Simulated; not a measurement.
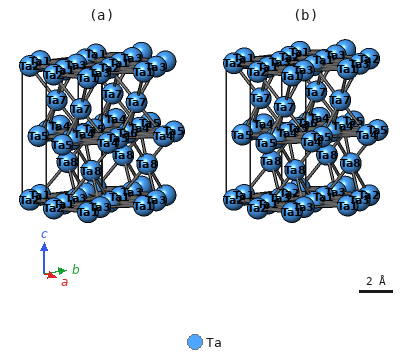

The structure of crystalline Ta (set up in P6_322) before (left) and after (right) a relaxation, at one scale.

A ball-and-stick model of the cell of the calculation, repeated 2 × 2 × 1 with one cell outlined, seen slightly off an axis.

The calculation used DFT PBEsol, scalar-relativistic, plane waves, PAW. Set-up: plane-wave cutoff 420 eV; k-point mesh 12 × 12 × 6; occupations gaussian; smearing width 0.1 eV; no spin polarisation; cell and atoms relaxed; force threshold 0.005 eV/Å; at most 80 steps.

Q: What changed between the two?

A: After 4 accepted moves (6 points after the start) the energy has fallen by 2.3 meV per atom. Largest force component: 0.026 eV/Å at the start, under 0.0001 eV/Å at the end. Pressure: 1.49 GPa at the start and 0.00 GPa at the end. The line search rejected the trial step at point 1 of the run, counted from 0. At 1 point the geometry stayed and the basis and grid were re-selected for the new cell (energy shift of 0.1 meV per atom at most each time). The largest moves relative to the cell, 0.012 Å, are those of Ta1, Ta2, Ta3, Ta4, Ta5 and Ta6. Ta4 goes along −b. Cell: a = b 4.983 → 4.970 Å (−0.3 %), c 8.203 → 8.368 Å (+2.0 %). Volume +1.5 %. Among the contacts that change: Ta1–Ta7 2.659 → 2.685 Å, Ta1–Ta2 2.933 → 2.914 Å, Ta1–Ta2 (another image) 2.769 → 2.782 Å. The space group stays P6_322 (No. 182). The run took 4.1 min on 2 threads of AMD EPYC 7R43 64-Core Processor (Zen 3) (shared host), peak memory 0.91 GiB.
